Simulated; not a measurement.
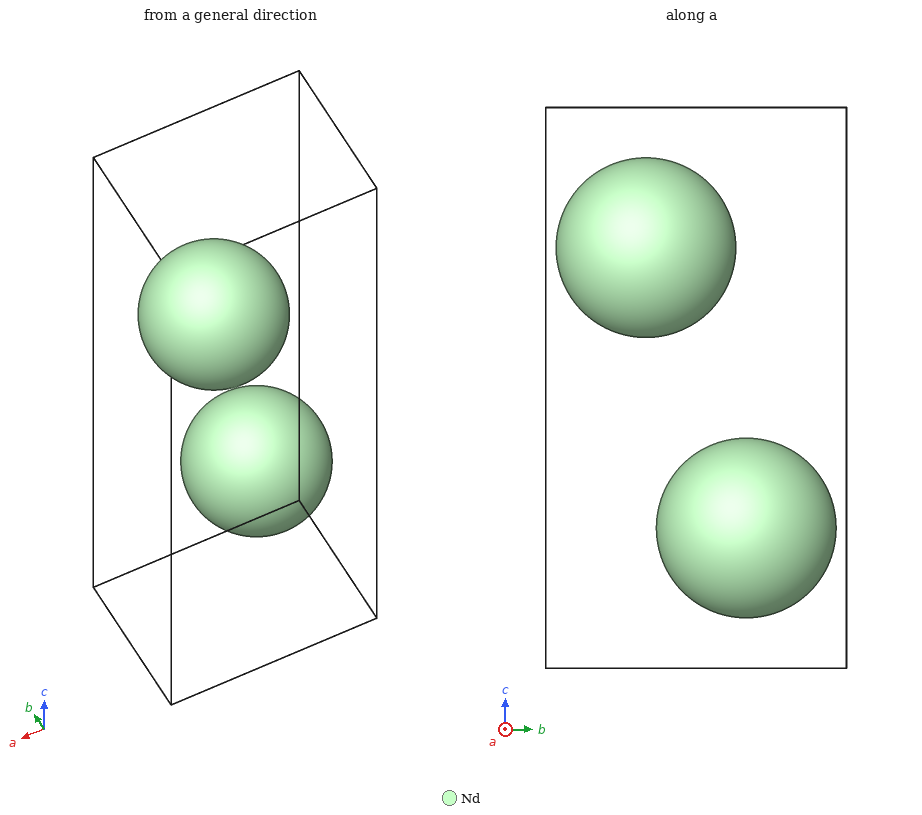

Spheres-only drawing of the structure, looking from a general direction and along the a axis. The parallelepiped is the conventional unit cell.

How many atoms make up the cell?

2 (neodymium), counting shared atoms by their share.

Identify the Bravais lattice.

Primitive hexagonal.

Which space group does it belong to?

P6_3/mmc (No. 194), with Nd on 2c.

To which structure type does it belong?

Hexagonal close-packed (Mg type).

The structure comes from a structure as deposited in the Crystallography Open Database. Earlier steps of the study may have refined or changed the cell and positions. A calculation with the program used it as input.

Time and hardware: the run behind this (2 atoms in its input) took 33 s (wall time) on 2 threads (processor not recorded). The program was a development build.
